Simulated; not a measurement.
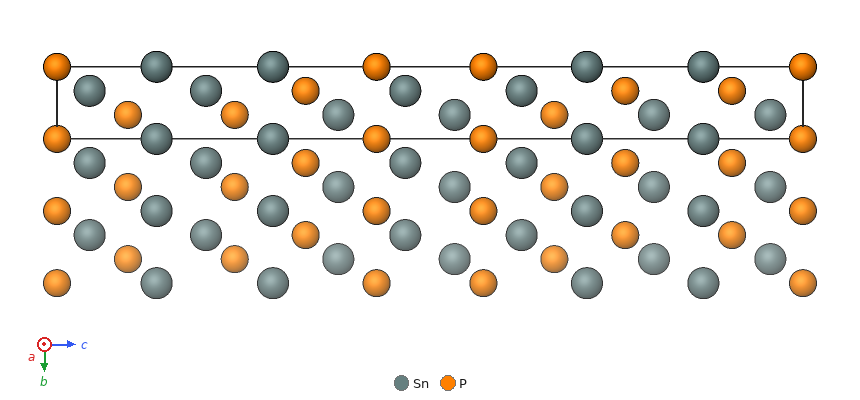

Projection along an edge of the hexagonal mesh, stacking direction c to the right. Every atom sits on one of the three columns of the mesh; call them A, B, C in the order in which they first turn up. The sequence starts with the first layer at or above the cell's origin.

System Sn4P3; source of the atomic positions: the geometry relaxed in a fixed cell with the program, DFT PBE, scalar-relativistic, plane waves, PAW.

Question: Read off the stacking sequence over one period.

Answer: P(A) – Sn(B) – P(C) – Sn(A) – Sn(B) – P(C) – Sn(A) – P(B) – Sn(C) – P(A) – Sn(B) – Sn(C) – P(A) – Sn(B) – P(C) – Sn(A) – P(B) – Sn(C) – Sn(A) – P(B) – Sn(C) (21 layers in 35.68 Å).

Run time: the PBE relaxation behind this (7 atoms in its input) took 4.3 min of wall time on 2 threads of Arm Neoverse V1, with a peak memory of 1.1 GiB. The host was shared, and the program was a development build.
